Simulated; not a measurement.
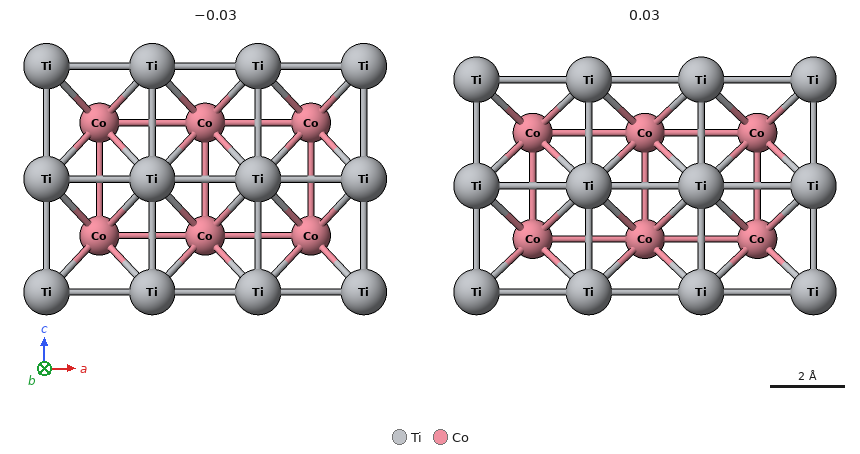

Solid TiCo (set up in Pm-3m), under biaxial strain in the a–b plane (c relaxed, atoms fixed by symmetry), with energies (extrapolated to zero smearing) counted from the relaxed crystal, which is the row at zero. The picture shows the first and the last member. Style: ball-and-stick. Shown: the cell of the calculation, repeated 3 × 1 × 2 with one cell outlined, along the b axis.

Computed with an electronic-structure code: DFT PBE, scalar-relativistic, plane waves, PAW. Set-up: plane-wave cutoff 420 eV; k-point mesh 18 × 18 × 18; occupations gaussian; smearing width 0.1 eV; collinear spin; force threshold 0.008 eV/Å.

| strain | energy (meV/atom) | a (Å) | c (Å) |
| --- | --- | --- | --- |
| −0.03 | 18.07 | 2.896 | 3.092 |
| −0.02 | 8.98 | 2.926 | 3.047 |
| −0.01 | ? | ? | ? |
| 0.0 | 0.00 | 2.986 | 2.986 |
| 0.01 | 2.33 | 3.015 | 2.959 |
| 0.02 | 9.13 | 3.045 | 2.934 |
| 0.03 | 19.98 | 3.075 | 2.906 |

> Fill in the missing row.

A parabola through three neighbouring rows (−0.03, −0.02, 0.0) gives, with Lagrange weights, (−0.3333)(18.07) + (1.0000)(8.98) + (0.3333)(0.00) = 2.96 meV/atom. The calculation gives 2.23 meV/atom (a = 2.956 Å, c = 3.013 Å). The estimate is 0.73 meV/atom too high. The miss is large: three rows don't fix the curve here, or the series isn't smooth. From the first member to the last: Co–Co 3.092 → 2.906 Å, Ti–Ti 3.092 → 2.906 Å, Ti–Ti 2.896 → 3.075 Å.

The whole series:

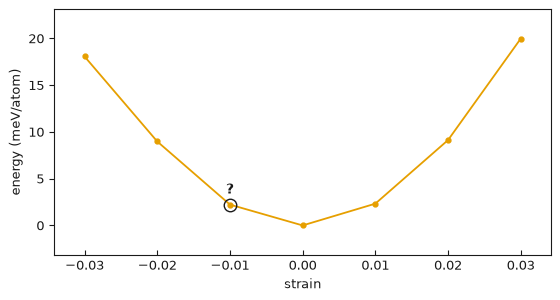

The cells carry a magnetic moment (0.7 to 1.0 μB per cell, summed over the sites, first to last member); only the order that this cell allows was tried.

Wall time of the runs with 2 atoms in the input, where recorded: PBE single point, 12 s; PBE cell relaxation (6 runs), 81 s to 2.7 min each. They ran on one thread of Intel Xeon 6975P-C (Granite Rapids). Launch command: `dft run input.yaml --threads 1 --pin off --max-ram 2560MiB --backend cpu --events-out ev --progress --plain --runs-dir out`. Each time covers all that its run computed. The hosts were shared with other jobs. The program was a development build.
